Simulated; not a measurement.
**Single-point calculation, with input and output: ZnSnO$_{3}$**

The run: single-point calculation of ZnSnO$_{3}$ (R-3, 10 atoms in the cell). Method and program: DFT, PBE, plane waves, PAW, no spin polarisation.

The structure derives from a Materials Project entry.

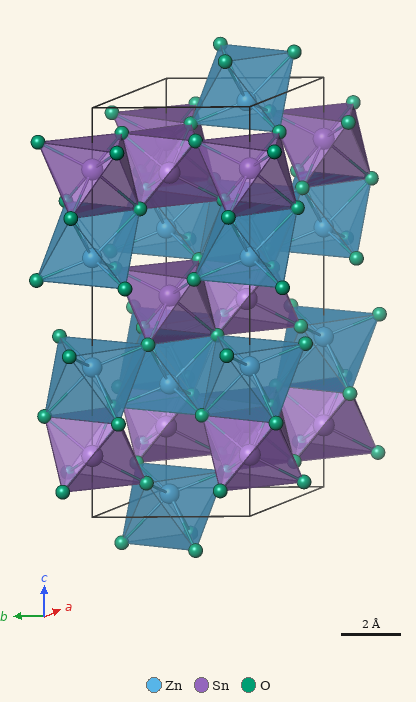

Fig. 1: The structure as given in the input (polyhedral view of the cell 3 times as large as that of the calculation, set on its symmetry axes, seen at an oblique angle; polyhedra are completed across the faces of the cell). An atom can appear more than once, as a periodic image.

## Summary

| quantity | value |
| --- | --- |
| outcome | converged |
| space group (tolerance 0.01 Å) | R-3 (148) |
| electrons treated | 88 |
| free energy | −22091.0985 eV |
| Fermi energy | 9.049 eV |
| gap on the k-point mesh | 1.56 eV |
| pressure | −0.03 GPa |
| largest force (length of the vector) | 0.002 eV/Å |
| hardware | 4 threads of Intel Xeon (Granite Rapids), 32 GiB of memory available, shared host |
| wall time | 2 s (CPU time 7.4 s) |
| peak memory | 0.63 GiB |

## Remarks

Settings chosen away from the usual ones: kpoints.mp_grid.shift set to [0.5, 0.5, 0.5].

## Input file
```yaml
crystal:
  lattice:
    - [2.6858089816, 1.5506525385, 4.7593783794]
    - [-2.6858089816, 1.5506525385, 4.7593783794]
    - [0.0, -3.1013050771, 4.7593783794]
  atoms:
    - { symbol: Zn, position: [0.3663585562, 0.3663585562, 0.3663585562] }
    - { symbol: Zn, position: [0.6336414438, 0.6336414438, 0.6336414438] }
    - { symbol: Sn, position: [0.1501688642, 0.1501688642, 0.1501688642] }
    - { symbol: Sn, position: [0.8498311358, 0.8498311358, 0.8498311358] }
    - { symbol: O, position: [0.0505505877, 0.4454694456, 0.7597792598] }
    - { symbol: O, position: [0.7597792598, 0.0505505877, 0.4454694456] }
    - { symbol: O, position: [0.4454694456, 0.7597792598, 0.0505505877] }
    - { symbol: O, position: [0.9494494123, 0.5545305544, 0.2402207402] }
    - { symbol: O, position: [0.5545305544, 0.2402207402, 0.9494494123] }
    - { symbol: O, position: [0.2402207402, 0.9494494123, 0.5545305544] }
basis:
  ecutwfc: 420
kpoints:
  mp_grid: { grid: [6, 6, 6], shift: [0.5, 0.5, 0.5] }
hamiltonian:
  xc: pbe
scf:
  occupations: { method: gaussian, width: 0.02 }
output:
  forces: true
  eigenvalues: true
  stress: true
```

Run as:
```bash
dft run input.yaml --threads 4 --pin off --max-ram 10240MiB --backend cpu --events-out ev --progress --plain --runs-dir out
```

## Log
```
Engine: dft, x86_64-unknown-linux-gnu
Pseudopotentials: kind: paw
Pseudopotential: Zn, paw, valence charge 12, recommended cutoff 420 eV (normal), Zn.paw
Pseudopotential: Sn, paw, valence charge 14, recommended cutoff 420 eV (normal), Sn.paw
Pseudopotential: O, paw, valence charge 6, recommended cutoff 420 eV (normal), O.paw
Functional definition: PBE
  parameter kappa = 0.804
  parameter beta = 0.06672455060314922
  exchange = pbe_x(kappa = kappa, mu = beta*pi^2/3)
  correlation = pbe_c(beta = beta)
Crystal: 10 atoms, lattice volume = 118.930 Å³
Basis set: ecut = 420 eV, 2301 PW (Γ), exchange–correlation on 80×80×80 points (8 copies of the dense FFT grid, shifted against one another)
Bands: 54, of which v1, the nominal top of the filled ones, is band 44 counted from 1 (43 counted from 0)
Symmetry: 6 space group operations
Space group: R-3 (ITA 148), of the structure as read, at distance tolerance 4.9e-5 Å
k-points: 38 of 216
Non-local potential: Zn, projectors of the file, l = 0: 2, l = 1: 2, l = 2: 3, l = 3: 1
Non-local potential: Sn, projectors of the file, l = 0: 2, l = 1: 2, l = 2: 2, l = 3: 2
Non-local potential: O, projectors of the file, l = 0: 2, l = 1: 2, l = 2: 1
PAW form: soft (Blöchl's): semilocal exchange-correlation on the pseudo side does not see the compensation charge
PAW one-centre angular grid: Zn, 590 points (default); XC on 64 Gauss nodes
PAW one-centre angular grid: Sn, 590 points (default); XC on 64 Gauss nodes
PAW one-centre angular grid: O, 110 points (default); XC on 64 Gauss nodes
Initial density: superposition of atomic densities (neutral atoms: chi_scale 0, normalization atom), corrected by the library's trained network
Initial wavefunctions: pseudopotential atomic-orbital guess
Functional: x = pbe(κ = 0.804, μ = 0.2195149727645171), c = pbe(β = 0.06672455060314922)
SCF iter   1: F=—  HF=-22091.094821 eV  |F-HF|=—  |Δ(HF+E_count)|=         —  Δρ=1.34e-3  dr2=1.07e-3  ethr=1.77e-3  ⟨swp⟩=6.1  Hψ=8354  notcnv=0  defer=1
preconditioner: auto → Resta (q_TF=auto, 2.595 Å⁻¹)  ε∞=4.8  [insulator: Δε(μ)=1.554 eV  Ē_g=16.440 eV  σ=0.020 eV  W_gap=1.00  n_scr=32 (ndim 8)  ℏωp=31.9 eV  f_vac=0.021  D(μ)=0.00/eV (n_scr^D=0)  ε∞_Penn≈4.8]
SCF iter   2: F=—  HF=-22091.098026 eV  |F-HF|=—  |Δ(HF+E_count)|=   3.20e-3  Δρ=6.20e-4  dr2=1.75e-4  ethr=1.22e-6  ⟨swp⟩=2.2  Hψ=4194  notcnv=0  defer=134
SCF iter   3: F=—  HF=-22091.098381 eV  |F-HF|=—  |Δ(HF+E_count)|=   3.55e-4  Δρ=2.58e-4  dr2=4.07e-5  ethr=1.99e-7  ⟨swp⟩=3.0  Hψ=3996  notcnv=0  defer=58
automatic band count: iteration 3 solves 52 bands in place of 54: the levels show a gap, and the empty bands left out lie too high to hold charge; the band table lists the bands solved (type scf.n_extra_bands for more)
SCF iter   4: F=—  HF=-22091.098452 eV  |F-HF|=—  |Δ(HF+E_count)|=   7.09e-5  Δρ=7.48e-5  dr2=5.57e-6  ethr=4.62e-8  ⟨swp⟩=2.0  Hψ=2963  notcnv=0  defer=58
SCF iter   5: F=—  HF=-22091.098451 eV  |F-HF|=—  |Δ(HF+E_count)|=   1.02e-6  Δρ=3.43e-5  dr2=1.54e-6  ethr=6.33e-9  ⟨swp⟩=2.0  Hψ=2933  notcnv=0  defer=58
SCF iter   6: F=—  HF=-22091.098452 eV  |F-HF|=—  |Δ(HF+E_count)|=   7.88e-7  Δρ=1.11e-5  dr2=2.47e-7  ethr=1.75e-9  ⟨swp⟩=2.0  Hψ=2911  notcnv=0  defer=58
SCF iter   7: F=-22091.098452 eV  HF=-22091.098452 eV  |F-HF|=1.02e-8  |Δ(HF+E_count)|=   2.02e-7  Δρ=3.17e-6  dr2=1.67e-8  ethr=1.14e-10  ⟨swp⟩=9.0  Hψ=8417  notcnv=0
SCF 1 converged in 7 iterations: F = -22091.098452 eV  dr2 = 1.67e-8
  greatest PAW one-centre occupation: 0.996 electrons in one spin orbital (limit 2), on the Sn atom at site 3 (counted from 0), in its partial waves of l = 2
```

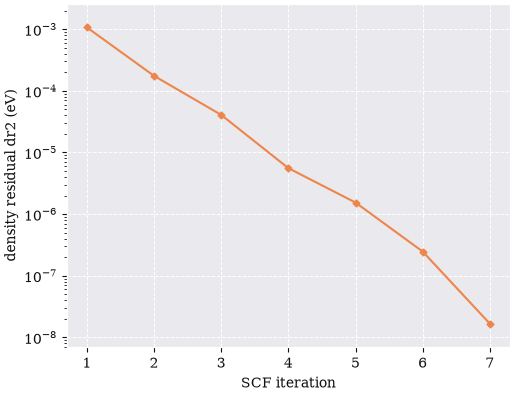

Fig. 2: Convergence of the self-consistent field: density residual dr2 against the SCF iteration. The residual falls at every step.

```
SCF converged after 7 iterations
Free energy (F): -22091.098452 eV
Harris-Foulkes:  -22091.098452 eV  (|F-HF|=1.02e-8)
Internal energy: -22091.098452 eV  (E = F + TS)
E sigma→0 (E₀):  -22091.098452 eV
Fermi energy:    9.048530 eV
--- Per-component energies (eV) ---
  E_band       = -37.655209
  E_kinetic    = 1687.761494
  E_local      = -6663.033512  (includes V_loc(G=0)·N_el)
  E_nonlocal   = 1471.764965
  E_hartree    = 3045.085259
  E_xc         = -1472.973197
  E_vxc        = -851.146169  (∫ρ·V_xc dr)
  E_paw        = -12910.801256  (= ΣΔE_a)
  E_vpaw       = -1773.184066  (= ΣTr[D̂ρ^β])
  E_aug_tail   = 0.013728  (compensation charges beyond the density's cutoff)
  E_ewald      = -7248.915934
  E_smearing   = -0.000000  (= −TS)
  E_closure    = -0.000000  (closes the sum)
  Σ components = -22091.098452   (vs F -22091.098452, Δ=0.00e0)
--- Forces (eV/Å), atoms counted from 1 ---
  atom   1  Zn    -0.00000000     0.00000000    -0.00004435
  atom   2  Zn     0.00000000    -0.00000000     0.00004435
  atom   3  Sn    -0.00000000     0.00000000    -0.00100953
  atom   4  Sn     0.00000000    -0.00000000     0.00100953
  atom   5  O      0.00098375    -0.00029666    -0.00116147
  atom   6  O     -0.00023496     0.00100029    -0.00116147
  atom   7  O     -0.00074880    -0.00070362    -0.00116147
  atom   8  O     -0.00098375     0.00029666     0.00116147
  atom   9  O      0.00074880     0.00070362     0.00116147
  atom  10  O      0.00023496    -0.00100029     0.00116147
  max |Σ_I F_I| component: 5.64e-18 eV/Å
--- Stress (GPa, compression-positive) ---
       -0.031022      -0.000000      -0.000000
        0.000000      -0.031022      -0.000000
       -0.000000      -0.000000      -0.013751
  P = ⅓ Tr σ = -0.0253 GPa (-0.253 kbar)
--- Band table (eV; the first three rows and the last of 38) ---
  k-point 0: bands = ["-12.0730", "-12.0730", "-11.8333", "-11.8333", "-11.5595", "-11.4841", "-11.4592", "-11.4592", "-11.4333", "-11.4333", "-9.9083", "-8.2763", "-7.9820", "-7.9820", "-7.2796", "-7.2796", "1.6166", "1.7937", "3.3188", "3.3188", "3.7000", "3.7000", "3.7842", "3.9784", "3.9784", "4.1589", "4.1589", "4.3239", "4.5664", "4.5664", "4.7594", "5.3133", "5.6463", "5.6463", "5.6802", "7.2810", "7.2810", "7.6208", "7.6208", "7.6308", "7.8818", "7.8818", "8.1973", "8.1973", "9.8290", "13.6144", "14.3513", "15.7401", "17.0022", "17.2120", "17.2120", "17.7859"]
  k-point 1: bands = ["-12.1183", "-12.0862", "-11.8162", "-11.7829", "-11.5589", "-11.5035", "-11.4752", "-11.4553", "-11.4197", "-11.4159", "-9.7840", "-8.3162", "-8.1562", "-7.9871", "-7.2873", "-7.2527", "1.6259", "1.9135", "3.1159", "3.4416", "3.5508", "3.7301", "3.8090", "3.9904", "4.0437", "4.1470", "4.2066", "4.3651", "4.4496", "4.7440", "4.8675", "5.4070", "5.6505", "5.9078", "6.1534", "6.5943", "7.0120", "7.3261", "7.5423", "7.6077", "7.7077", "7.8792", "8.0274", "8.2513", "10.7466", "13.6531", "14.5423", "15.4594", "16.0561", "17.0178", "17.4752", "17.9321"]
  k-point 2: bands = ["-12.1797", "-12.1110", "-11.7874", "-11.7097", "-11.5606", "-11.5316", "-11.4888", "-11.4402", "-11.4078", "-11.3980", "-9.4754", "-8.6120", "-8.3081", "-7.9914", "-7.2963", "-7.2255", "1.6763", "2.0990", "2.8390", "3.4352", "3.5998", "3.7102", "3.8020", "4.0280", "4.0677", "4.2063", "4.2185", "4.4385", "4.5076", "4.9437", "4.9689", "5.4229", "5.7102", "6.0715", "6.3362", "6.5807", "6.9256", "7.0603", "7.2162", "7.3660", "7.5978", "7.8034", "7.9292", "8.2301", "12.0436", "13.5147", "14.5372", "14.7275", "15.8431", "16.8495", "17.3524", "18.3302"]
  k-point 37: bands = ["-12.1128", "-12.0853", "-11.8186", "-11.7828", "-11.5568", "-11.5088", "-11.4756", "-11.4573", "-11.4193", "-11.4156", "-9.4838", "-8.6473", "-8.1630", "-8.0658", "-7.2938", "-7.2605", "1.5637", "2.6126", "3.2580", "3.4714", "3.5382", "3.7767", "3.8952", "3.9385", "3.9729", "4.0955", "4.1900", "4.2297", "4.7147", "5.0815", "5.1299", "5.2737", "5.5865", "5.7191", "5.9580", "6.4087", "6.7382", "6.8585", "7.3454", "7.4748", "7.6210", "7.8072", "7.8553", "8.0420", "12.4611", "13.2767", "14.5239", "15.6620", "16.1874", "16.7170", "17.3157", "17.4805"]
```

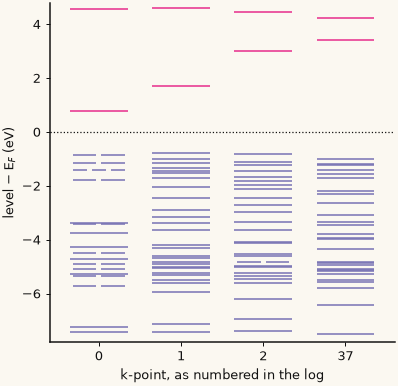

Fig. 3: Kohn–Sham levels near the Fermi level (dotted) at the few k-points that the log prints; levels within 0.02 eV of each other stand side by side. Among these points the highest filled and lowest empty levels are 1.58 eV apart; the gap on the full mesh, 1.56 eV, has an edge at a point that isn't printed.
